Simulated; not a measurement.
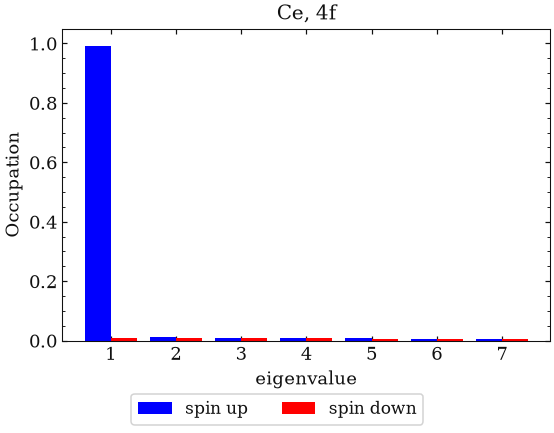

Eigenvalues of the local occupation matrix of the f shell (Löwdin-orthogonalised atomic projectors).

System: CeCoGe3, space group I4mm (No. 107), 5 atoms in the cell, CeCoGe3 type; a = 5.83 Å, b = 5.83 Å, c = 5.83 Å, α = 136.19°, β = 136.19°, γ = 63.68°.

Level of theory: DFT PBE+U, scalar-relativistic, plane waves, PAW, Ueff = 5 eV on Ce f, spin-polarised, 5×5×5 k mesh, 420 eV cutoff, Gaussian smearing of 0.05 eV.

Q: What configuration do these occupations show?

A: Counting eigenvalues over 0.6 as filled, Ce has 1 filled f state (f¹), 1 up and 0 down; the eigenvalues sum to 1.1.

The run may have settled in a state above the lowest, so this need not be the ground state. The k mesh is coarse for this system.

Timing: the PBE+U single point behind this (5 atoms in its input) needed 21 s of wall time on 4 threads of Arm Neoverse V2, with a peak memory of 0.61 GiB. The host was shared with other jobs. The program was a development build.
